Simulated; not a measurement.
Input file:

```
crystal:
  lattice:
    - [5.6579528202, 5.6579528202, -5.6579528202]
    - [-5.6579528202, -5.6579528202, -5.6579528202]
    - [-5.6579528202, 5.6579528202, 5.6579528202]
  atoms:
    - { symbol: Zn, position: [0.2364393081, -0.012928594, 0.737745789], spin: 0.2 }
    - { symbol: Ga, position: [0.5, 0.75, 0.75] }
    - { symbol: Ga, position: [0.75, 0.5, 0.75] }
    - { symbol: Ga, position: [0.75, 0.0, 0.25] }
    - { symbol: Ga, position: [0.0, 1.0, 0.0] }
    - { symbol: Ga, position: [0.25, 0.75, 0.0] }
    - { symbol: Ga, position: [0.5, 0.5, 0.0] }
    - { symbol: Ga, position: [0.75, 0.25, 0.0] }
    - { symbol: Ga, position: [0.0, 0.25, 0.75] }
    - { symbol: Ga, position: [0.5, 0.0, 0.5] }
    - { symbol: Ga, position: [0.75, 0.75, 0.5] }
    - { symbol: Ga, position: [0.0, 0.75, 0.25] }
    - { symbol: Ga, position: [0.25, 0.5, 0.25] }
    - { symbol: Ga, position: [0.5, 0.25, 0.25] }
    - { symbol: Ga, position: [0.0, 0.5, 0.5] }
    - { symbol: Ga, position: [0.25, 0.25, 0.5] }
    - { symbol: As, position: [0.2451014153, -0.0037933791, -0.0061210039], spin: 0.2 }
    - { symbol: As, position: [0.5, 0.75, 0.0] }
    - { symbol: As, position: [0.75, 0.5, 0.0] }
    - { symbol: As, position: [0.75, 0.0, 0.5] }
    - { symbol: As, position: [0.0, 0.0, 0.25] }
    - { symbol: As, position: [0.25, 0.75, 0.25] }
    - { symbol: As, position: [0.5, 0.5, 0.25] }
    - { symbol: As, position: [0.75, 0.25, 0.25] }
    - { symbol: As, position: [0.0, 0.25, 0.0] }
    - { symbol: As, position: [0.503641357, 0.0042516516, 0.7493353351], spin: 0.2 }
    - { symbol: As, position: [0.75, 0.75, 0.75] }
    - { symbol: As, position: [0.0121308762, 0.7671552702, 0.513011129], spin: 0.2 }
    - { symbol: As, position: [0.25, 0.5, 0.5] }
    - { symbol: As, position: [0.5, 0.25, 0.5] }
    - { symbol: As, position: [0.0, 0.5, 0.75] }
    - { symbol: As, position: [0.2443250857, 0.2322677398, 0.7316030157], spin: 0.2 }
  host:
    lattice:
      - [0.0, 2.8289764101, 2.8289764101]
      - [2.8289764101, 0.0, 2.8289764101]
      - [2.8289764101, 2.8289764101, 0.0]
    atoms:
      - { symbol: Ga, position: [0.0, 0.0, 0.0] }
      - { symbol: As, position: [0.75, 0.75, 0.75] }
basis:
  ecutwfc: 420
  xc_grid: 2
kpoints:
  mp_grid: { grid: [3, 3, 3], shift: [0.0, 0.0, 0.0] }
hamiltonian:
  xc: pbesol
scf:
  occupations: { method: gaussian, width: 0.02 }
output:
  forces: true
  stress: false
  eigenvalues: true
  populations: true
  charged_corrections:
    defect_position: [0.25, 0.0, 0.75]
    epsilon: [[16.1952, 0.0, 0.0], [0.0, 16.1952, 0.0], [0.0, 0.0, 16.1952]]
  write_density: true
  write_potential: true
  elf: true
  volumetric_format: npy
magnetization:
  spin_polarized: true
relax:
  adjacent_minimum: "off"
  f_tol: 0.025
  max_steps: 45
```

Launched as:

```sh
dft run input.yaml --threads 4 --pin off --max-ram 8192MiB --backend cpu --events-out ev --progress --plain --runs-dir out
```

The fields are those of the relaxed geometry.

The program warned that a starting moment wasn't kept; spin-polarised, but the moments vanished.

All numbers below come from an electronic-structure code, DFT PBEsol, scalar-relativistic, plane waves, PAW.

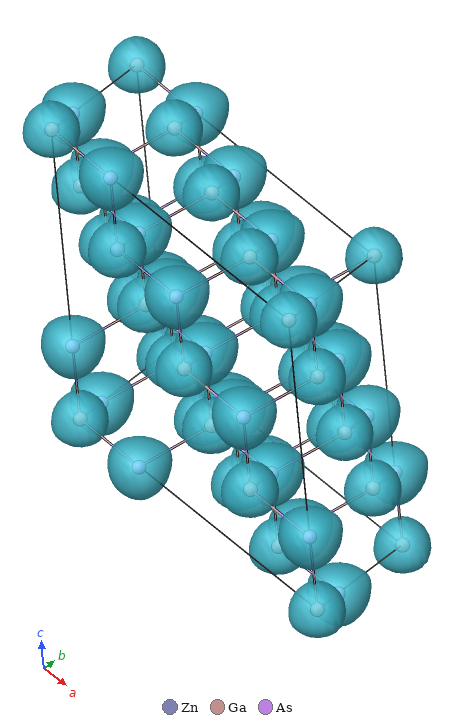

ZnGa$_{15}$As$_{16}$ (cell with a defect). Isosurface of the valence charge density (pseudo) at 0.6 e/Å³ (cyan), seen slightly off an axis. Sticks mark near contacts.

In a PAW calculation such maps are meaningful between the atoms, not at the nuclei.

Question: How is the density connected at this value?

Answer: At this value the density breaks into separate islands; it holds about 75 % of the electrons treated as valence (semicore included). It bridges none of the near contacts. It is pinched off along the shortest Zn–As (2.42 Å) and Ga–As (2.44 Å) contacts. On the grid the lowest density along these lines, outside the cores, is 0.45 e/Å³ (Zn–As, 2.42 Å) and 0.45 e/Å³ (Ga–As, 2.44 Å).

The PBEsol relaxation behind this (32 atoms in its input) took 22 min of wall time on 4 threads of Intel Xeon at 2.7 GHz, with a peak memory of 6.1 GiB. The machine was shared, and the program was a development build.
